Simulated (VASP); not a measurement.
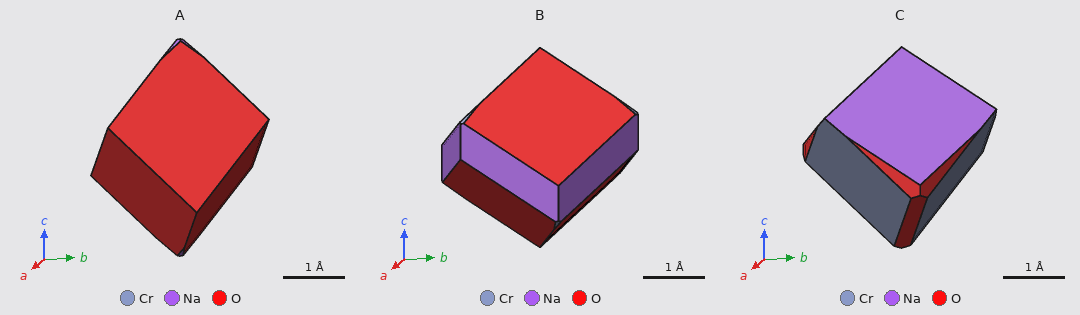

Computed Voronoi cells of the 3 sites of this structure, drawn to one scale and in one orientation; each face has the colour of the neighbour behind it.

NaCrO2, space group R-3m:H (No. 166), a = 3.002 Å, b = 3.002 Å, c = 15.854 Å, α = 90.00°, β = 90.00°, γ = 120.00°

```csv
site,Wyckoff,x,y,z
Cr,3a,0.0000,0.0000,0.0000
Na,3b,0.3333,0.6667,0.1667
O,6c,0.6667,0.3333,0.0657
```

Origin: coordinates from a relaxation with VASP 6.6.1, VASP Kohn-Sham DFT of a periodic cell, PBE with D4, VASP PAW PBE potentials, recommended.

**Which cell belongs to which site?**

A is Cr (6 faces above 1 % of the solid angle, 8.4 Å³, mostly facing O); B is Na (12 faces above 1 % of the solid angle, 12.5 Å³, mostly facing O); C is O (9 faces above 1 % of the solid angle, 10.2 Å³, facing Cr 50 %, Na 40 %, O 10 %).

Timing: the PBE+D4 cell relaxation behind this (4 atoms in its input) took 34 min of wall time on one MPI rank of Intel Xeon 6975P-C (Granite Rapids). The command was `mpirun -np 1 vasp_std > vasp.out`. The host was shared, so the time is rough.
